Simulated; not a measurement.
## Geometry relaxation, with input and output: Zn15Se16 (charge −2) (part 3 of 3)

Zn15Se16 (defect cell, 31 atoms in the cell, total charge −2); DFT PBE, scalar-relativistic, plane waves, PAW, spin-polarised; cutoff 420 eV, 2×2×2 k-mesh, Gaussian smearing of 0.02 eV, collinear spins. The structure derives from a Materials Project entry. It belongs to a series of runs on one base structure; here: V_Zn, charge -2, atoms relaxed at the host's cell.

File populations.tsv:
```
# site	symbol	l	j	q_up	q_dn
# orbitals = lowdin
# n_electrons = 438.000000
# spilling = 0.007198
0	Zn	0_4S	-	0.407886	0.407886
0	Zn	2_3D	-	4.991468	4.991468
1	Zn	0_4S	-	0.407892	0.407892
1	Zn	2_3D	-	4.991469	4.991469
2	Zn	0_4S	-	0.405138	0.405138
2	Zn	2_3D	-	4.991578	4.991578
3	Zn	0_4S	-	0.407888	0.407888
3	Zn	2_3D	-	4.991468	4.991468
4	Zn	0_4S	-	0.405141	0.405141
4	Zn	2_3D	-	4.991579	4.991579
5	Zn	0_4S	-	0.407883	0.407883
5	Zn	2_3D	-	4.991468	4.991468
6	Zn	0_4S	-	0.407882	0.407882
6	Zn	2_3D	-	4.991468	4.991468
7	Zn	0_4S	-	0.407883	0.407883
7	Zn	2_3D	-	4.991469	4.991469
8	Zn	0_4S	-	0.407880	0.407880
8	Zn	2_3D	-	4.991468	4.991468
9	Zn	0_4S	-	0.407882	0.407882
9	Zn	2_3D	-	4.991469	4.991469
10	Zn	0_4S	-	0.405139	0.405139
10	Zn	2_3D	-	4.991579	4.991579
11	Zn	0_4S	-	0.407878	0.407878
11	Zn	2_3D	-	4.991468	4.991468
12	Zn	0_4S	-	0.407882	0.407882
12	Zn	2_3D	-	4.991469	4.991469
13	Zn	0_4S	-	0.407887	0.407887
13	Zn	2_3D	-	4.991468	4.991468
14	Zn	0_4S	-	0.407888	0.407888
14	Zn	2_3D	-	4.991469	4.991469
15	Se	0_4S	-	0.956617	0.956617
15	Se	1_4P	-	2.548243	2.548243
15	Se	2_3D	-	4.999947	4.999947
16	Se	0_4S	-	0.951221	0.951221
16	Se	1_4P	-	2.583999	2.583999
16	Se	2_3D	-	4.999952	4.999952
17	Se	0_4S	-	0.951222	0.951222
17	Se	1_4P	-	2.584001	2.584001
17	Se	2_3D	-	4.999952	4.999952
18	Se	0_4S	-	0.951221	0.951221
18	Se	1_4P	-	2.584002	2.584002
18	Se	2_3D	-	4.999952	4.999952
19	Se	0_4S	-	0.951222	0.951222
19	Se	1_4P	-	2.584001	2.584001
19	Se	2_3D	-	4.999952	4.999952
20	Se	0_4S	-	0.951222	0.951222
20	Se	1_4P	-	2.583999	2.583999
20	Se	2_3D	-	4.999952	4.999952
21	Se	0_4S	-	0.951223	0.951223
21	Se	1_4P	-	2.583997	2.583997
21	Se	2_3D	-	4.999952	4.999952
22	Se	0_4S	-	0.951225	0.951225
22	Se	1_4P	-	2.583999	2.583999
22	Se	2_3D	-	4.999952	4.999952
23	Se	0_4S	-	0.951223	0.951223
23	Se	1_4P	-	2.584000	2.584000
23	Se	2_3D	-	4.999952	4.999952
24	Se	0_4S	-	0.951221	0.951221
24	Se	1_4P	-	2.583998	2.583998
24	Se	2_3D	-	4.999952	4.999952
25	Se	0_4S	-	0.951225	0.951225
25	Se	1_4P	-	2.584001	2.584001
25	Se	2_3D	-	4.999952	4.999952
26	Se	0_4S	-	0.951224	0.951224
26	Se	1_4P	-	2.583999	2.583999
26	Se	2_3D	-	4.999952	4.999952
27	Se	0_4S	-	0.951221	0.951221
27	Se	1_4P	-	2.584000	2.584000
27	Se	2_3D	-	4.999952	4.999952
28	Se	0_4S	-	0.956614	0.956614
28	Se	1_4P	-	2.548268	2.548268
28	Se	2_3D	-	4.999947	4.999947
29	Se	0_4S	-	0.956616	0.956617
29	Se	1_4P	-	2.548229	2.548229
29	Se	2_3D	-	4.999947	4.999947
30	Se	0_4S	-	0.956619	0.956619
30	Se	1_4P	-	2.548210	2.548210
30	Se	2_3D	-	4.999947	4.999947
```

Trajectory as extended XYZ (Å, eV, eV/Å), 3 frames, from step=1 to step=3:
```
31
Lattice="-5.7318 5.7318 -5.7318 -5.7318 -5.7318 5.7318 5.7318 5.7318 5.7318" Properties=species:S:1:pos:R:3:forces:R:3 step=1 energy=-137298.38715
Zn    0.0514    5.7697   -0.0394    0.1230   0.0400  -0.0351
Zn   -2.9081    2.8085    5.6927   -0.0432  -0.1083  -0.0356
Zn   -0.0046    2.8646    2.8645    0.0003   0.0014   0.0033
Zn    2.8997    5.6918    2.9200    0.0251  -0.0335   0.1125
Zn   -5.7374   -2.8668    2.8644    0.0030   0.0022   0.0025
Zn    0.0491   -0.0381    5.7678    0.1383  -0.0482   0.0431
Zn    2.8987    2.9196    5.6933    0.0162   0.1001  -0.0236
Zn   -0.0559   -0.0390   -0.0374   -0.1711  -0.0984  -0.0991
Zn   -2.8348   -2.9193    5.7674    0.0433  -0.1232   0.0471
Zn   -2.9057    5.6928    2.8122   -0.0588  -0.0586  -0.1434
Zn   -5.7365    2.8642   -2.8677    0.0048  -0.0002  -0.0060
Zn   -2.8321    5.7690   -2.9198    0.0157   0.0172  -0.1097
Zn   -5.7874    0.0370    0.0359   -0.1463   0.0588   0.0638
Zn   -2.9075    2.9201    0.0364   -0.0091   0.0942   0.0068
Zn   -2.9060    0.0364    2.9187   -0.0998   0.0959   0.1642
Se    4.3295    4.2375    4.2420    0.1434   0.0755   0.0390
Se   -1.4362    7.1643    1.4208    0.0032   0.0168   0.0619
Se   -4.3040    4.2969   -4.3107   -0.0156  -0.0214   0.0644
Se   -1.4476    4.2973    4.2979    0.0570  -0.0258  -0.0170
Se   -4.3038    1.4327   -1.4235   -0.0150   0.0207  -0.0569
Se   -1.4352    4.3091   -1.4347    0.0161  -0.0584  -0.0204
Se   -1.4365    1.4207    7.1643    0.0160   0.0463   0.0202
Se   -4.3043   -1.4228    1.4338   -0.0159  -0.0528   0.0204
Se   -1.4474    1.4319    1.4319    0.0497   0.0142   0.0122
Se    1.4392    4.2970    1.4337   -0.0670  -0.0066  -0.0041
Se   -4.3041   -4.3108    4.2962   -0.0285   0.0449  -0.0272
Se   -1.4357   -1.4346    4.3080   -0.0011  -0.0148  -0.0471
Se    1.4392    1.4330    4.2960   -0.0688   0.0092  -0.0014
Se   -7.1318    1.4769    1.4815    0.0887   0.0287  -0.0289
Se   -4.3448    4.2438    1.4706   -0.0588   0.0520   0.0866
Se   -4.3636    1.4946    4.2532    0.0552  -0.0679  -0.0927
31
Lattice="-5.7318 5.7318 -5.7318 -5.7318 -5.7318 5.7318 5.7318 5.7318 5.7318" Properties=species:S:1:pos:R:3:forces:R:3 step=2 energy=-137298.41544
Zn    0.0695    5.7771   -0.0485    0.0496   0.0034  -0.0005
Zn   -2.9165    2.7859    5.6845    0.0007  -0.0487   0.0027
Zn   -0.0036    2.8641    2.8635   -0.0032  -0.0006  -0.0005
Zn    2.9057    5.6840    2.9414   -0.0053   0.0043   0.0508
Zn   -5.7388   -2.8665    2.8636    0.0000  -0.0026  -0.0002
Zn    0.0668   -0.0456    5.7755    0.0623  -0.0068   0.0047
Zn    2.9082    2.9417    5.6838   -0.0088   0.0453   0.0047
Zn   -0.0723   -0.0442   -0.0404   -0.0796  -0.0181  -0.0218
Zn   -2.8287   -2.9413    5.7754    0.0009  -0.0616  -0.0001
Zn   -2.9137    5.6856    2.7938   -0.0096  -0.0099  -0.0675
Zn   -5.7388    2.8642   -2.8676   -0.0019   0.0005   0.0032
Zn   -2.8248    5.7782   -2.9411   -0.0067  -0.0078  -0.0518
Zn   -5.8071    0.0424    0.0406   -0.0710   0.0066   0.0075
Zn   -2.9185    2.9434    0.0456    0.0102   0.0453  -0.0113
Zn   -2.9123    0.0406    2.9345   -0.0196   0.0200   0.0726
Se    4.3631    4.2315    4.2305    0.0065   0.0176   0.0230
Se   -1.4352    7.1680    1.4163   -0.0070  -0.0159   0.0291
Se   -4.3065    4.2908   -4.3131    0.0167   0.0196   0.0282
Se   -1.4527    4.2902    4.2932    0.0344   0.0213   0.0184
Se   -4.3082    1.4384   -1.4189    0.0176  -0.0207  -0.0348
Se   -1.4337    4.3134   -1.4397   -0.0172  -0.0314   0.0222
Se   -1.4344    1.4143    7.1693   -0.0186   0.0404  -0.0201
Se   -4.3088   -1.4196    1.4358    0.0192  -0.0354  -0.0189
Se   -1.4537    1.4375    1.4345    0.0387  -0.0152  -0.0117
Se    1.4420    4.2949    1.4342   -0.0282   0.0099  -0.0021
Se   -4.3102   -4.3157    4.2908    0.0258   0.0411   0.0260
Se   -1.4355   -1.4394    4.3141   -0.0052   0.0149  -0.0412
Se    1.4424    1.4361    4.2946   -0.0262  -0.0107   0.0070
Se   -7.1030    1.4977    1.4965   -0.0036  -0.0043  -0.0171
Se   -4.3724    4.2306    1.5003    0.0070   0.0237  -0.0012
Se   -4.3722    1.4999    4.2266    0.0218  -0.0240   0.0007
31
Lattice="-5.7318 5.7318 -5.7318 -5.7318 -5.7318 5.7318 5.7318 5.7318 5.7318" Properties=species:S:1:pos:R:3:forces:R:3 step=3 energy=-137298.42029
Zn    0.0821    5.7727   -0.0435    0.0006  -0.0019   0.0017
Zn   -2.9130    2.7776    5.6883    0.0020  -0.0004   0.0018
Zn   -0.0051    2.8646    2.8643    0.0004   0.0002   0.0002
Zn    2.9029    5.6885    2.9517   -0.0015   0.0019   0.0004
Zn   -5.7370   -2.8671    2.8643    0.0007   0.0002   0.0002
Zn    0.0821   -0.0431    5.7723    0.0006   0.0016  -0.0018
Zn    2.9028    2.9516    5.6883   -0.0015   0.0006   0.0017
Zn   -0.0916   -0.0433   -0.0432   -0.0013   0.0020   0.0012
Zn   -2.8292   -2.9540    5.7723   -0.0010  -0.0006  -0.0019
Zn   -2.9127    5.6884    2.7776    0.0013   0.0022  -0.0010
Zn   -5.7370    2.8647   -2.8674    0.0008   0.0002   0.0002
Zn   -2.8288    5.7726   -2.9542   -0.0017  -0.0019  -0.0009
Zn   -5.8236    0.0408    0.0404   -0.0010  -0.0019  -0.0014
Zn   -2.9130    2.9518    0.0405    0.0020   0.0003  -0.0016
Zn   -2.9127    0.0407    2.9513    0.0013  -0.0017   0.0008
Se    4.3603    4.2313    4.2312    0.0050  -0.0050  -0.0051
Se   -1.4326    7.1688    1.4147    0.0005   0.0010   0.0009
Se   -4.3090    4.2922   -4.3168   -0.0010  -0.0013   0.0008
Se   -1.4546    4.2921    4.2920    0.0010  -0.0008  -0.0003
Se   -4.3092    1.4372   -1.4177   -0.0008   0.0010  -0.0012
Se   -1.4326    4.3144   -1.4397    0.0010  -0.0010  -0.0010
Se   -1.4327    1.4149    7.1686    0.0007   0.0011   0.0009
Se   -4.3091   -1.4175    1.4368   -0.0013  -0.0006   0.0014
Se   -1.4546    1.4371    1.4367    0.0009   0.0006   0.0005
Se    1.4446    4.2925    1.4369   -0.0011  -0.0014   0.0011
Se   -4.3092   -4.3167    4.2919   -0.0010   0.0006  -0.0010
Se   -1.4326   -1.4394    4.3142    0.0006  -0.0010  -0.0010
Se    1.4447    1.4371    4.2920   -0.0011   0.0011  -0.0009
Se   -7.1034    1.4981    1.4976    0.0052   0.0050   0.0053
Se   -4.3702    4.2313    1.4979   -0.0051  -0.0050   0.0050
Se   -4.3702    1.4982    4.2307   -0.0051   0.0048  -0.0048
```

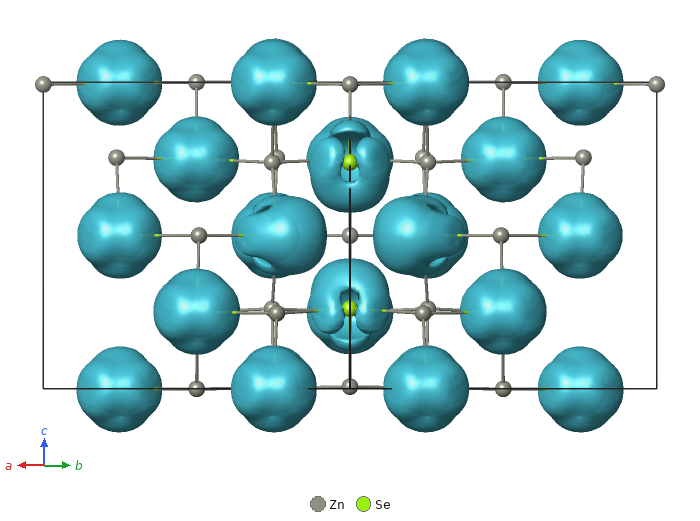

Fig. 1: Isosurface of the ELF at 0.75 (cyan), seen along [110]. Core shells and regions of very low density are left out. Sticks mark near contacts. The outline is the calculation cell. Values along some short contacts: Zn–Se (2.43 Å): the ELF is about 0.60 at the midpoint. Zn–Se (2.49 Å): the ELF is about 0.60 at the midpoint. The fields are those of the smooth PAW valence density.

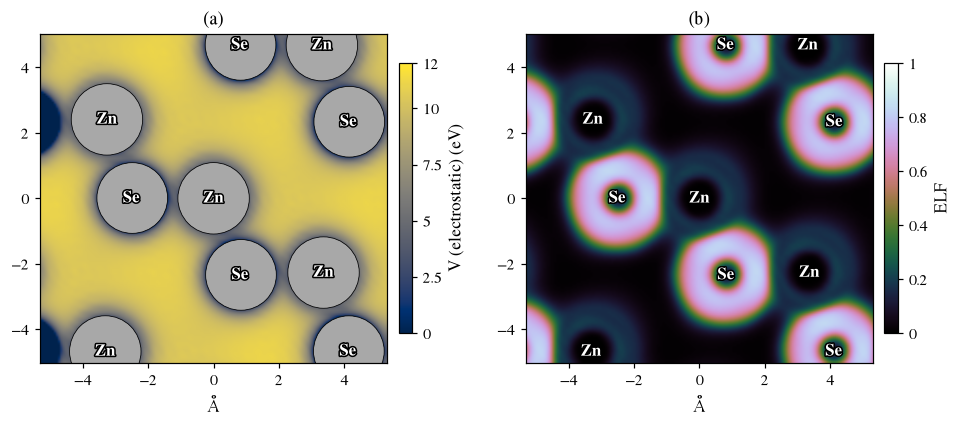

Fig. 2: (a) electrostatic potential energy of an electron; (b) electron localisation function on the (100) plane of the calculation cell. Grey discs, where drawn, cover atomic cores. Zn–Se (2.49 Å): the ELF is about 0.60 at the midpoint. Outside the cores the potential energy rises away from the atoms and is highest about 2.4 Å from the nearest atoms; outside the discs it spans about 10 eV, and its zero is arbitrary.

This output came from the following input.

Input:
```yaml
crystal:
  lattice:
    - [-5.7317611755, 5.7317611755, -5.7317611755]
    - [-5.7317611755, -5.7317611755, 5.7317611755]
    - [5.7317611755, 5.7317611755, 5.7317611755]
  atoms:
    - { symbol: Zn, position: [0.4988325138, -0.0079130247, 0.4998786309] }
    - { symbol: Zn, position: [0.4986795081, 0.7502804138, 0.7415855037] }
    - { symbol: Zn, position: [0.2502901071, 0.2502767519, 0.4997707611] }
    - { symbol: Zn, position: [0.2435625266, 0.0017730805, 0.7512326216] }
    - { symbol: Zn, position: [0.2504087964, 0.7503612164, -0.0002107608] }
    - { symbol: Zn, position: [-0.0076097817, 0.4988599494, 0.4998203548] }
    - { symbol: Zn, position: [0.0018198572, 0.2437817353, 0.7513272971] }
    - { symbol: Zn, position: [0.0014720686, 0.0016149431, -0.0066639464] }
    - { symbol: Zn, position: [-0.0073755117, 0.7503933153, 0.2484435815] }
    - { symbol: Zn, position: [0.7500758649, 0.4987854858, 0.7419196596] }
    - { symbol: Zn, position: [0.7502724381, 0.2502598159, -0.0002976051] }
    - { symbol: Zn, position: [0.7503027439, -0.0076486331, 0.2485414074] }
    - { symbol: Zn, position: [0.5080774907, 0.5079891761, 0.0063588396] }
    - { symbol: Zn, position: [0.5083644186, 0.2568126155, 0.2579079882] }
    - { symbol: Zn, position: [0.256678901, 0.5081129989, 0.257783849] }
    - { symbol: Se, position: [-0.0080243851, -0.0076293249, 0.739694591], spin: 0.5 }
    - { symbol: Se, position: [0.7502463809, 0.2492273557, 0.7489065713] }
    - { symbol: Se, position: [0.7502871532, -0.0005835332, -0.0012049869] }
    - { symbol: Se, position: [0.5011435113, 0.5011962274, 0.7497905226] }
    - { symbol: Se, position: [0.5004163822, 0.2512552002, 0.0008015259] }
    - { symbol: Se, position: [0.501088617, 4.18913e-05, 0.250741157] }
    - { symbol: Se, position: [0.2492398101, 0.7502748873, 0.7488966187] }
    - { symbol: Se, position: [0.2513623293, 0.500552061, 0.0009599238] }
    - { symbol: Se, position: [0.2511747884, 0.2511732723, 0.2498234131] }
    - { symbol: Se, position: [0.2492988636, -0.0004826717, 0.4999062315] }
    - { symbol: Se, position: [-0.0005870547, 0.750228083, -0.0012751968] }
    - { symbol: Se, position: [9.44642e-05, 0.5010376797, 0.2506542206] }
    - { symbol: Se, position: [-0.0005450861, 0.2492042401, 0.4997517447] }
    - { symbol: Se, position: [0.7509660746, 0.7513651909, 0.2580684264], spin: 0.5 }
    - { symbol: Se, position: [0.7492138072, 0.5072930214, 0.4984845364], spin: 0.5 }
    - { symbol: Se, position: [0.5110309979, 0.7516675488, 0.5014015551], spin: 0.5 }
  host:
    lattice:
      - [0.0, 2.8658805878, 2.8658805878]
      - [2.8658805878, 0.0, 2.8658805878]
      - [2.8658805878, 2.8658805878, 0.0]
    atoms:
      - { symbol: Zn, position: [0.0, 0.0, 0.0] }
      - { symbol: Se, position: [0.75, 0.75, 0.75] }
total_charge: -2
basis:
  ecutwfc: 420
  xc_grid: 2
kpoints:
  mp_grid: { grid: [2, 2, 2], shift: [0.5, 0.5, 0.5] }
hamiltonian:
  xc: pbe
scf:
  occupations: { method: gaussian, width: 0.02 }
  lower_state_search: "off"
output:
  forces: true
  stress: false
  eigenvalues: true
  populations: true
  charged_corrections:
    defect_position: [0.75, 0.75, 0.5]
    epsilon: [[10.7895, 0.0, 0.0], [0.0, 10.7895, 0.0], [0.0, 0.0, 10.7895]]
  write_density: true
  write_potential: true
  elf: true
  volumetric_format: npy
magnetization:
  spin_polarized: true
relax:
  adjacent_minimum: "off"
  f_tol: 0.03
  max_steps: 40
```

Launch command:
```bash
dft run input.yaml --threads 8 --pin off --max-ram 16384MiB --backend cpu --events-out ev --progress --plain --runs-dir out
```

Summary:

| quantity | value |
| --- | --- |
| outcome | converged |
| electrons treated | 438 |
| free energy | −137298.4203 eV |
| Fermi energy | 7.274 eV |
| gap on the k-point mesh | 2.73 eV |
| net moment of the cell | 0.00 μB |
| integrated absolute moment | 0.00 μB |
| final volume | 753.22 Å³ |
| largest force (length of the vector) at the end | 0.009 eV/Å |
| hardware | 8 threads of Arm Neoverse V2, 24 GiB of memory available, shared host |
| wall time | 2.7 min (CPU time 20 min) |
| peak memory | 6.6 GiB |

The program warns: starting moments were lost or changed.
